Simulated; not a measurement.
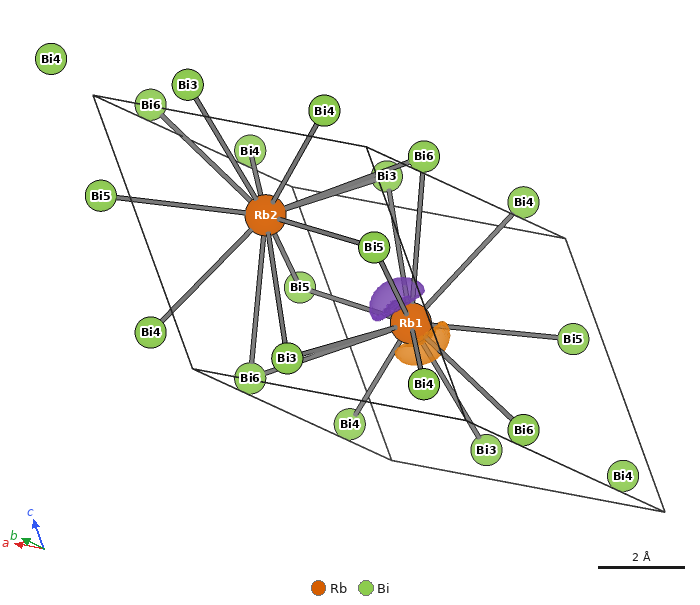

RbBi$_{2}$: one atom of the 6-atom cell (and its periodic copies) was moved a little. Density after less density before, orange at +0.2 and purple at −0.2 e/Å³, seen at an oblique angle; cell a = 6.79 Å, b = 6.79 Å, c = 6.79 Å, α = 60.00°, β = 60.00°, γ = 60.00°. The lobes lie largely inside the PAW sphere, where the density is a smoothed one.

Space group Fd-3m. The cell comes from a database of computed structures, not from a measurement.

Method: DFT PBE, scalar-relativistic, plane waves, PAW.

### Which atom moved, and which way?

Rb1 moved towards the orange lobe, down and to the right in the picture. In the run the shift was 0.10 Å roughly along [0 0 −1] in the axes of the cell drawn.

### What restoring force does the calculation give for this move?

The force on it changes by 0.16 eV/Å along the move, against it: a stiffness of about 1.6 eV/Å² for this sublattice shift.

Cost: of two timed runs behind this (inputs of 6 atoms), the shorter took 24 s of wall time and the longer 92 s, on 2 threads of Intel Xeon at 2.7 GHz. The hosts were shared with other jobs. The program was a development build.
